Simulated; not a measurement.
Input

```
crystal:
  lattice:
    - [3.7240006046, 0.0, 0.0]
    - [-1.8620003023, 3.2250791273, 0.0]
    - [0.0, 0.0, 5.062]
  atoms:
    - { symbol: Pt, position: [0.0, 0.0, 0.0] }
    - { symbol: Se, position: [0.3430230181, 0.6860460361, 0.25] }
    - { symbol: Se, position: [0.6763563514, 0.3527127028, 0.75] }
basis:
  ecutwfc: 420
kpoints:
  mp_grid: { grid: [12, 12, 10] }
hamiltonian:
  xc: pbe
scf:
  occupations: { method: gaussian, width: 0.15 }
output:
  forces: true
  stress: true
  eigenvalues: true
  write_density: true
  write_potential: true
  elf: true
  volumetric_format: npy
```

Launched as:

```sh
dft run input.yaml --threads 1 --pin off --max-ram 2560MiB --backend cpu --events-out ev --progress --plain --runs-dir out
```

Below, planes, directions and counts refer to the conventional cell (a = 6.45 Å, b = 3.72 Å, c = 5.06 Å, α = 90.00°, β = 90.00°, γ = 90.00°).

Space group Cm; changed on purpose from its base cell (all Se atoms moved +0.062 Å, as atom 2 along Cartesian [0 1 0]); not relaxed (largest force 1.0 eV/Å); computed pressure about 8 GPa in this cell.

The calculation used an electronic-structure code, DFT PBE, scalar-relativistic, plane waves, PAW.

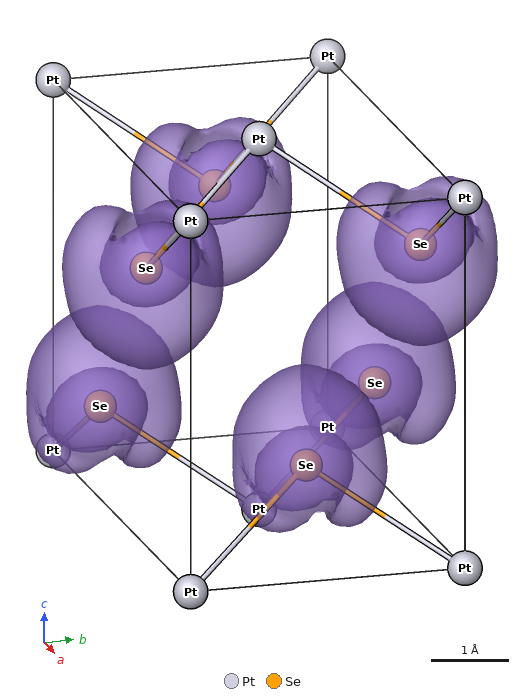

PtSe2. Isosurface of the electron localisation function at 0.7 (purple), seen at an oblique angle. Core shells and regions of very low density are left out. Sticks mark near contacts.

In a PAW calculation such maps are meaningful between the atoms, not at the nuclei.

**Describe the localisation domains.**

The ELF exceeds this value in four regions wrapped around Se (the valence shell of each), counted in one cell of 6 atoms. Any copies at cell faces, edges or corners count once.

Values along some short contacts:
Pt–Se (2.44 Å): the ELF is about 0.50 at the midpoint. Pt–Se (2.52 Å): the ELF is about 0.50 at the midpoint.

Timing: the PBE single point behind this (3 atoms in its input) took 2.2 min of wall time on one thread of Intel Xeon at 2.5 GHz (Skylake/Cascade Lake), with a peak memory of 0.76 GiB. The host was shared with other jobs. The program was a development build.
